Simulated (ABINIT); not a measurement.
**Run report: Al2Cu, geometry relaxation (part 5 of 5)**

The same run, continued: Al2Cu (P4/mmm, 3 atoms in the cell); Kohn-Sham DFT of a periodic cell, PBEsol, PseudoDojo NC SR PBEsol v0.4.1 standard, no spin polarisation (ABINIT 10.8.3); cutoff 1251.72 eV, 5×5×7 k-mesh, fermi-dirac of 0.05 eV. The structure derives from a Materials Project entry.

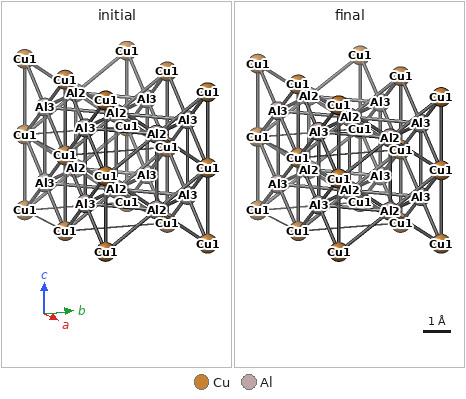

**Figure 1.** Before (left) and after (right) the relaxation, at one scale (ball-and-stick view of the cell of the calculation, repeated 2 × 1 × 2, seen slightly off an axis). No atom moves by more than 0.005 Å relative to the cell. The drawn cell changes as follows: a = b 4.105 → 4.117 Å (+0.3 %), c 2.891 → 2.801 Å (−3.1 %); the volume changes by −2.6 %. Among the contacts that change: Cu1–Cu1 2.891 → 2.801 Å, Al2–Al2 2.891 → 2.801 Å, Cu1–Al2 2.511 → 2.490 Å, Al2–Al3 2.903 → 2.911 Å. The space group stays P4/mmm (No. 123). The energy falls by 14.4 meV per cell of the calculation in 9 geometry steps. All forces vanish by symmetry, so only the cell relaxes. (Atoms are counted from 1 in the order of the input.)

This output came from the following input.

Input
```
# Pseudopotentials
pp_dirpath "./"
pseudos "Cu.upf, Al.upf"

# Structure
acell 7.7576696717 7.7576696717 5.4637897106
rprim
     1.0000000000     0.0000000000     0.0000000000
     0.0000000000     1.0000000000     0.0000000000
     0.0000000000     0.0000000000     1.0000000000
ntypat 2
znucl 29 13
natom 3
typat 1 2 2
chkprim 0
chksymtnons 0
tolsym 1.0e-6
xred
            0.0            0.0            0.0
            0.0            1/2            1/2
            1/2            0.0            1/2

# Plane-wave basis
ecut 46.0
ecutsm 0.5

# k points
kptopt 1
ngkpt 5 5 7
nshiftk 1
shiftk 0.0 0.0 0.0

# Exchange and correlation
ixc -116133

# Bands and occupations
nband 17
occopt 3
tsmear 0.05 eV

# SCF cycle
nstep 80
tolvrs 1.0e-12

# Output
iomode 3
prteig 0
prtebands 0
prtwf 0
prtden 0

# Relaxation
ionmov 2
optcell 2
ntime 50
tolmxf 2.0e-5
dilatmx 1.08
```

Command:
```bash
mpirun --bind-to none -np 4 abinit run.abi > log 2>&1
```

Key numbers

| quantity | value |
| --- | --- |
| outcome | converged |
| space group (tolerance 0.01 Å) | P4/mmm (123) |
| electrons treated | 25 |
| free energy | −5281.7419 eV |
| Fermi energy | 7.704 eV |
| gap on the k-point mesh | none (metallic) |
| pressure | 0.00 GPa |
| final volume | 47.47 Å³ |
| largest force (length of the vector) at the end | under 0.001 eV/Å |
| final cell | a = 4.117 Å, b = 4.117 Å, c = 2.801 Å, α = 90.00°, β = 90.00°, γ = 90.00° |
| hardware | 4 threads of Arm Neoverse V2, 24 GiB of memory available, shared host |
| wall time | 3.6 min (CPU time 14 min) |
| peak memory | 0.4 GiB |
